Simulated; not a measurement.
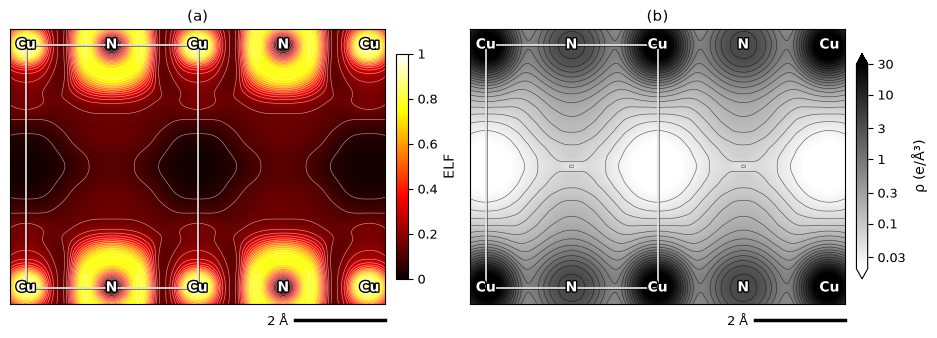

Figure. Cu3N. (a) ELF; (b) valence electron density on the (011) plane of the conventional cell.

Space group Pm-3m.

Level of theory: Kohn-Sham DFT of a periodic cell, HSE06, built-in PAW.

Core electrons are frozen (PAW), and the valence fields are smoothed inside the atomic spheres.

> Describe what can be read from this map.

The plane passes through Cu and N nuclei.
Cu–N (1.90 Å): the density is about 0.79 e/Å³ at the midpoint; the ELF peaks at about 0.80 in the valence shell of N, 0.6 Å from its nucleus, and is about 0.30 at the midpoint.
Between the atoms the lowest density in this plane is 0.01 e/Å³.
The features right at Cu lie inside the PAW spheres, where the map follows smoothed inner orbitals and isn't to be read closely.

> Does the calculation give a band gap?

It is gapped, with a Kohn–Sham gap of 0.94 eV at the computed k-points, an upper bound to the gap of this method.

Timing: the HSE06 band structure behind this (4 atoms in its input) needed 7.8 min (wall time) on 2 threads of Intel Xeon at 2.5 GHz (Skylake/Cascade Lake), with a peak memory of 0.87 GiB. The host was shared with other jobs. The program was a development build.
